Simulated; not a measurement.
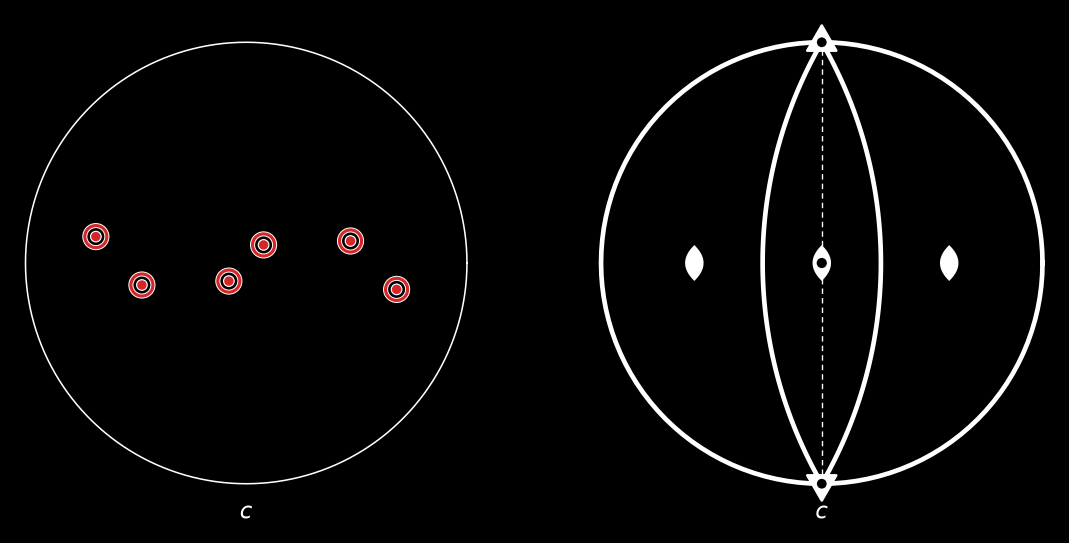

Stereographic projection: filled dots lie in the upper hemisphere, open rings in the lower; heavy lines are mirror planes (a heavy rim: a mirror in the plane of the page); lens, triangle, square and hexagon are 2-, 3-, 4- and 6-fold axes, a lens in an open square is −4, a triangle in an open hexagon −6; thin dashed diameters join the ends of axes that lie in the page; a small open circle marks inversion. The b axis points at the viewer. Left: one general form; right: the symmetry elements. Computed from the symmetry operations of a computed or model structure of composition ScCuO2.

Q: Identify the point group and its elements.

A: -3m (D3d), order 12, trigonal system: one threefold axis, three twofold axes, three mirror planes, an inversion centre.

Q: Can such a crystal be piezoelectric, pyroelectric or chiral?

A: It is centrosymmetric, so neither piezoelectric nor pyroelectric; it is not chiral.

The r2SCAN relaxation behind this (4 atoms in its input) needed 20 s on 2 threads (processor not recorded). Launch command: `dft run input.yaml --threads 2 --pin off --max-ram 2211MiB --backend cpu --events-out ev --progress --plain --runs-dir out`. The program was a development build.
